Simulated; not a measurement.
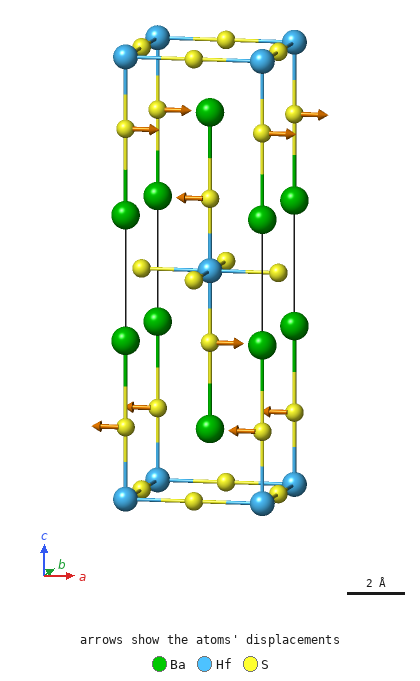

One vibrational mode of crystalline Ba2HfS4 at the zone centre. Displacements are drawn as orange arrows; their common scale and sign are arbitrary. Style: ball-and-stick. Shown: the conventional cell (2 times the calculation's cell), slightly off an axis. Lengths and directions refer to the drawn axes. Only the shorter bonds are drawn.

Method: DFT PBE, scalar-relativistic, plane waves, PAW.

Input
```yaml
crystal:
  lattice:
    - [-2.4826539556, 2.4826539556, 7.8952645693]
    - [2.4826539556, -2.4826539556, 7.8952645693]
    - [2.4826539556, 2.4826539556, -7.8952645693]
  atoms:
    - { symbol: Ba, position: [0.3579774226, 0.3579774226, 0.0] }
    - { symbol: Ba, position: [0.6420225774, 0.6420225774, 0.0] }
    - { symbol: Hf, position: [0.0, 0.0, 0.0] }
    - { symbol: S, position: [0.5, 0.0, 0.5] }
    - { symbol: S, position: [0.0, 0.5, 0.5] }
    - { symbol: S, position: [0.837392611, 0.837392611, 0.0] }
    - { symbol: S, position: [0.162607389, 0.162607389, 0.0] }
basis:
  ecutwfc: 420
kpoints:
  mp_grid: { grid: [8, 8, 8] }
hamiltonian:
  xc: pbe
scf:
  occupations: { method: gaussian, width: 0.05 }
output:
  eigenvalues: true
phonons:
  method: fd
  supercell: [1, 1, 1]
  amplitude: 0.02
  eigenvectors: true
  dielectric: false
```

Launched with:
```bash
dft run input.yaml --threads 2 --pin off --max-ram 5120MiB --backend cpu --events-out ev --progress --plain --runs-dir out
```

Frequencies are those without the non-analytic (LO–TO) term.

Q: Give the symmetry, activity and frequency of this mode.

A: This is the E_g mode (doubly degenerate; one member of the set is drawn) at 15.6 meV, optical level 7 of 12, counted from below, Raman-active by symmetry. The Hf and S (4c) atoms stay at rest; atoms of one kind move against one another, with no net shift of any sublattice; the kinetic energy is shared as S 99 %, Ba 1 %.

The PBE phonon run behind this took 5.4 min (wall time) on 2 threads of Arm Neoverse V2, with a peak memory of 1.3 GiB. The host was shared, so the time is rough. The program was a development build.
